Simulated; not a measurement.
Ni12Sn4Pt (slab)

```xyz
17
Lattice="5.2819 0.0000 0.0000 -2.6410 4.5743 0.0000 0.0000 0.0000 25.4690" Properties=species:S:1:pos:R:3 pbc="T T T"
Ni   -1.3205    3.8119    8.5000
Ni    0.0000    1.5248    8.5000
Ni    1.3205    3.8119    8.5000
Sn    2.6410    1.5248    8.5000
Ni    3.9614    0.7624   10.6562
Ni    2.6409    3.0495   10.6562
Ni    1.3205    0.7624   10.6562
Sn    0.0000    3.0495   10.6562
Ni    1.3027    2.2974   12.7926
Ni    0.0000    4.5537   12.7926
Ni   -1.3027    2.2974   12.7926
Sn    0.0000    0.0000   12.8578
Ni   -1.2744    3.7853   14.9796
Ni    0.0000    1.5780   14.9796
Ni    1.2744    3.7853   14.9796
Sn    2.6410    1.5248   14.8199
Pt    2.6410    1.5248   17.2380
```

Relaxed with some atoms held in place (force components of up to 1.0 eV/Å remain on those); computed without spin polarisation.

The calculation used an electronic-structure code, DFT PBE, scalar-relativistic, plane waves, PAW.

Question: What can the converged valence pseudo-density and electron localisation function tell about the bonding?

Answer: Sn–Pt (2.42 Å): the density is about 0.67 e/Å³ at the midpoint; the ELF is about 0.40 at the midpoint.
Ni–Sn (2.64 Å): ρ is about 0.33 e/Å³ halfway; the ELF is about 0.35 at the midpoint.

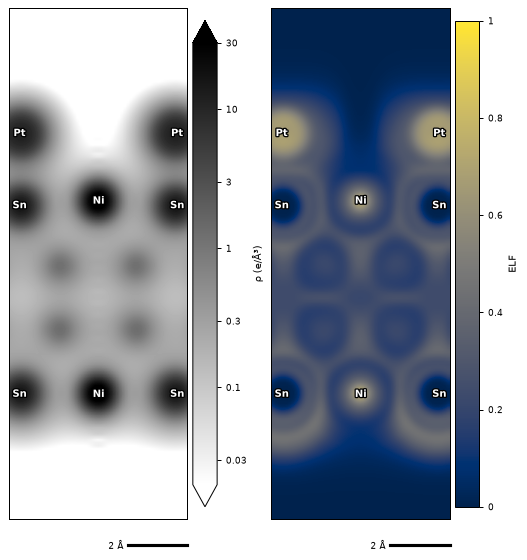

Computed valence pseudo-density and electron localisation function on the (010) plane of the calculation cell, a cut from vacuum to vacuum, in this order. Atoms just off the plane (Ni, 0.8 Å away) can leave unmarked features too.

The density is the valence pseudo-density of a PAW calculation; it isn't the true density close to the nuclei.

Run time: the PBE relaxation behind this (17 atoms in its input) needed 2.1 min of wall time on 4 threads of Intel Xeon 6975P-C (Granite Rapids), with a peak memory of 2.5 GiB. The command was `dft run input.yaml --threads 4 --pin off --max-ram 10240MiB --backend cpu --events-out ev --progress --plain --runs-dir out`. The host was shared, so the time is rough. The program was a development build.
